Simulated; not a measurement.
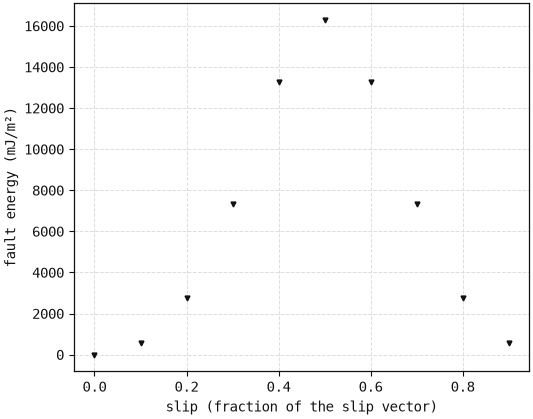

The plot gives the computed fault energy against slip.

How it was computed, with an electronic-structure code: rigid slide of a crystal across a plane by tilting cell vector c, one fault a cell, unrelaxed, by plane-wave density functional theory with PAW datasets, free energies less that of the undisturbed cell, pressure positive in compression; scalar-relativistic. Level: PBE, no spin polarisation.

Q: For which of these solids was it computed?
A. ZnS, F-43m (No. 216), 19.8 Å³/atom
B. TaSi₂, P6_222 (No. 180), 14.7 Å³/atom
C. SnO₂, P4_2/mnm (No. 136), 12.6 Å³/atom

A: C, SnO₂: fault energy from 0.0 mJ/m² to 16280.6 mJ/m². The others give: TaSi₂, fault energy from 0.0 mJ/m² to 4581.8 mJ/m²; ZnS, fault energy from 0.0 mJ/m² to 1302.0 mJ/m².

For SnO₂, limits of the calculation: atoms far too close at some points of the scan; odd k mesh can miss points on the zone edge.

For TaSi₂, limits of the calculation: atoms far too close at some points of the scan.

For ZnS, limits of the calculation: odd k mesh can miss points on the zone edge; reference crystal is not relaxed.

Run times: 24 of the runs behind this (PBE single point; inputs of 6 to 18 atoms) needed 4.8 to 55 s of wall time each (median 11 s), on 2 threads of various AMD EPYC and Intel Xeon processors. The hosts were shared, so the times are rough. The program was a development build.
